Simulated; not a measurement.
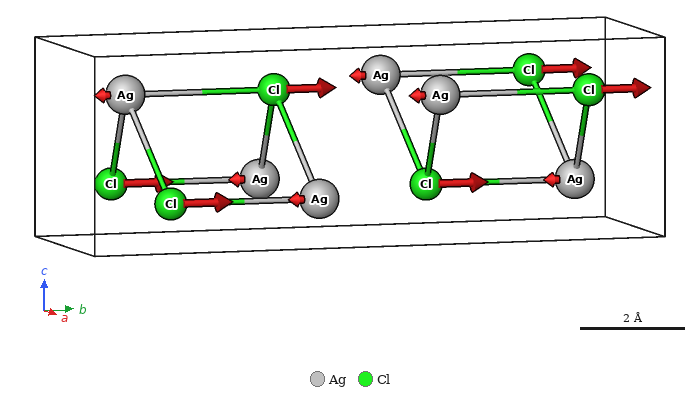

The lowest mode of solid AgCl, space group Cmcm (No. 63), at the zone centre of a doubled cell. The red arrows are the displacements of the atoms (eigenvector over the root of the mass), of arbitrary overall length and sign. The picture is a ball-and-stick view of the conventional cell, seen slightly off an axis. Lengths and directions refer to the drawn axes.

Computed with DFT PBE, scalar-relativistic, plane waves, PAW. Settings: plane-wave cutoff 420 eV; k-point mesh 10 × 10 × 4; occupations gaussian; smearing width 0.05 eV; no spin polarisation.

Frequencies are those without the non-analytic (LO–TO) term.

Is the structure stable against all modes at this point?

Answer. No. This is a non-degenerate mode at 31i cm⁻¹, the lowest level (the three translations aside). The Cl sublattice moves against the Ag sublattice, along b; the kinetic energy is shared as Cl 75 %, Ag 25 %. It repeats in both halves of the doubled cell: it is a zone-centre mode of the crystal. The frequency is imaginary, so the structure is unstable against this distortion. Freezing in the drawn pattern lowers the space group from Cmcm to Amm2 (No. 38). In all, 2 levels are unstable: non-degenerate 31i cm⁻¹, non-degenerate 30i cm⁻¹.

The PBE phonon run behind this took 6.2 min (wall time) on 2 threads of Arm Neoverse V2, with a peak memory of 1.4 GiB. The command was `dft run input.yaml --threads 2 --pin off --max-ram 5120MiB --backend cpu --events-out ev --progress --plain --runs-dir out`. The host was shared, and the program was a development build.
